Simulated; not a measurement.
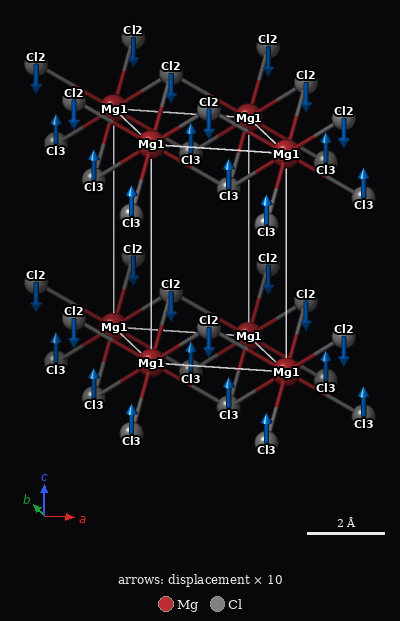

A relaxation of crystalline MgCl2 (built on the MgCl2-type type). The starting structure is drawn; blue arrows show the displacements (the part carried along by the change of the cell is left out), 10 times their true length.

A ball-and-stick model of the cell of the calculation, seen slightly off an axis.

Level of theory: DFT PBEsol, scalar-relativistic, plane waves, PAW. Set-up: plane-wave cutoff 420 eV; k-point mesh 10 × 10 × 6; occupations gaussian; smearing width 0.05 eV; no spin polarisation; cell and atoms relaxed; force threshold 0.01 eV/Å; at most 60 steps.

Question: What did the optimiser do to the structure, and how much energy did it gain?

Answer: The largest moves relative to the cell, 0.084 Å, are those of Cl2 and Cl3. Cl3 goes along +c. Mg stays in place. The volume changes by +4.4 %, with a = b 3.653 → 3.620 Å (−0.9 %), c 5.947 → 6.324 Å (+6.3 %). Near-neighbour distances that change, for instance: Mg1–Cl2 2.514 → 2.499 Å. The space group stays P-3m1 (No. 164). The energy falls by 7.8 meV per cell of the calculation in 6 accepted moves (7 points after the start). The largest force component goes from 0.092 to under 0.0001 eV/Å. The pressure goes from −0.65 to 0.01 GPa. At 1 point the geometry stayed and the basis and grid were re-selected for the new cell (energy shift of 0.2 meV per cell of the calculation at most each time). The run took roughly 60 core-seconds on a shared host.
